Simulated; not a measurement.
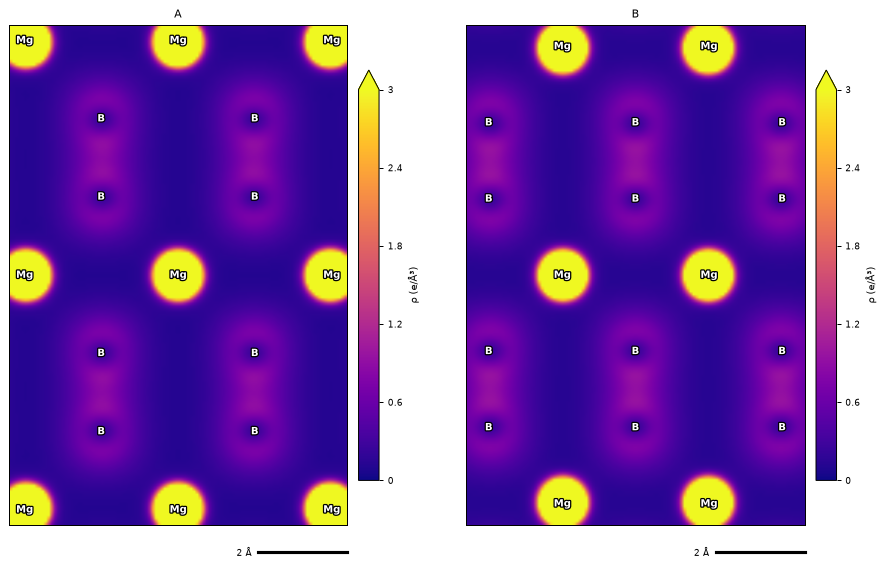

MgB₂. The valence charge density (pseudo) of two cells that differ in size and shape, on the (110) plane of each (indices in the axes of the calculation cell), at one length scale and on one colour scale; one has 8.3 and the other 9.2 Å³ an atom.

Space group P6/mmm.

Computed with DFT PBEsol, scalar-relativistic, plane waves, PAW.

The density is the valence pseudo-density of a PAW calculation; it isn't the true density close to the nuclei.

The larger cell:

```
CELL_PARAMETERS angstrom
3.03989 0.00000 0.00000
-1.51995 2.63262 0.00000
0.00000 0.00000 3.44582
ATOMIC_POSITIONS crystal
Mg 0.00000 0.00000 0.00000
B 0.33333 0.66667 0.50000
B 0.66667 0.33333 0.50000
```

The smaller cell: a = 2.963 Å, b = 2.963 Å, c = 3.291 Å, α = 90.00°, β = 90.00°, γ = 120.00°.

Q: Which panel shows the smaller cell, and what does the compression change?

A: Panel B is the smaller cell, by 9 % in volume. From the larger cell to the smaller, the shortest Mg–B contact goes from 2.46 to 2.37 Å, and the density at its midpoint from 0.23 to 0.26 e/Å³; B–B goes from 1.76 to 1.71 Å, and the density at its midpoint from 0.85 to 0.92 e/Å³; the pressure goes from 4.7 to 24 GPa.

Cost: of two timed runs behind this (PBEsol fixed-volume relaxation; inputs of 3 atoms), the shorter took 12 s of wall time and the longer 38 s, on one thread of Intel Xeon at 2.5 GHz (Skylake/Cascade Lake) or virtual AMD Turin (Zen 5). The hosts were shared, and the program was a development build.
